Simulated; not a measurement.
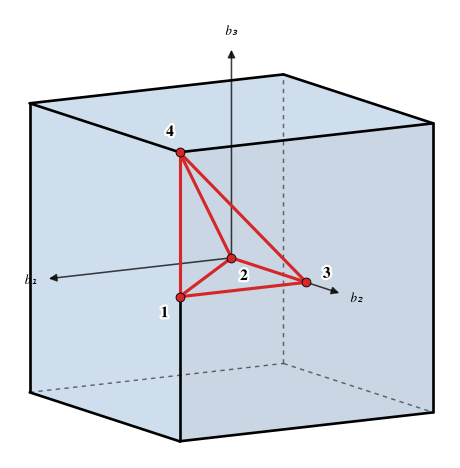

For CaCd, the geometry relaxed with DFT PBE, scalar-relativistic, plane waves, PAW: the first Brillouin zone of a simple cubic lattice (cP; extended symbol cP2) is drawn with its special points numbered. Geometry calculated from the standardised cell; symmetry tolerance 0.002 Å.

a = 3.848 Å, b = 3.848 Å, c = 3.848 Å, α = 90.00°, β = 90.00°, γ = 90.00°.

Labels and path follow the convention of Hinuma et al. (2017), as computed by seekpath; the arrows show the directions of the reciprocal primitive vectors b₁, b₂, b₃, in which coordinates are given.

> Which special point is each number?

```tsv
no.	label	coordinates
1	M	(1/2, 1/2, 0)
2	Γ	(0, 0, 0)
3	X	(0, 1/2, 0)
4	R	(1/2, 1/2, 1/2)
```

A run of the PBE cell relaxation behind this (2 atoms in its input) needed 22 s (wall time) on one thread of Arm Neoverse V1. The host was shared with other jobs. The program was a development build.
